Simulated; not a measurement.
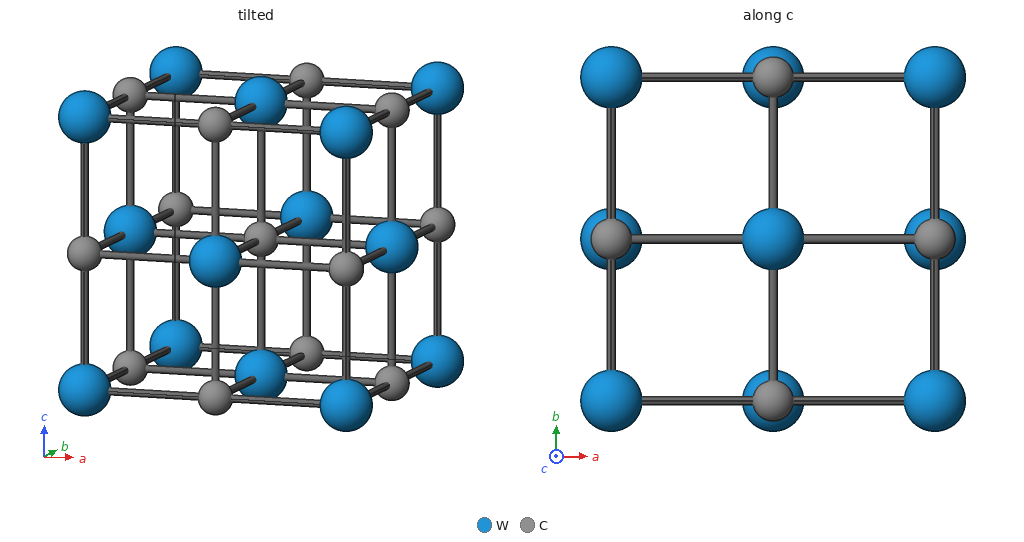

The figure gives a ball-and-stick picture of the atoms, viewed slightly off an axis and along the c axis. Atoms at the boundary of the conventional unit cell (the box) are drawn once for each face, edge or corner they touch.

The bonds drawn are C–W up to 2.74 Å (cut-off distances).

Q: Count the atoms and give the formula.

A: WC. The cell holds 4 W, 4 C, counting shared atoms by their share.

Q: Give the crystal system and centring.

A: Face-centred cubic.

Q: Identify the space group.

A: Fm-3m (No. 225), with W on 4a and C on 4b.

Q: Name the structure type.

A: Rock salt (NaCl type).

Q: Describe the bonded network.

A: The bonds build a three-dimensional framework.

The structure comes from a structure listed in the Materials Project. Earlier steps of the study, as a rule a relaxation of our own, may have changed the cell and positions, so they can lie some per cent off the listed ones. The program was used for an electronic-structure calculation on it.

A run of the PBEsol phonon calculation behind this took 52 s of wall time on 2 threads of Arm Neoverse N1, with a peak memory of 0.74 GiB. The host was shared, so the time is rough. The program was a development build.
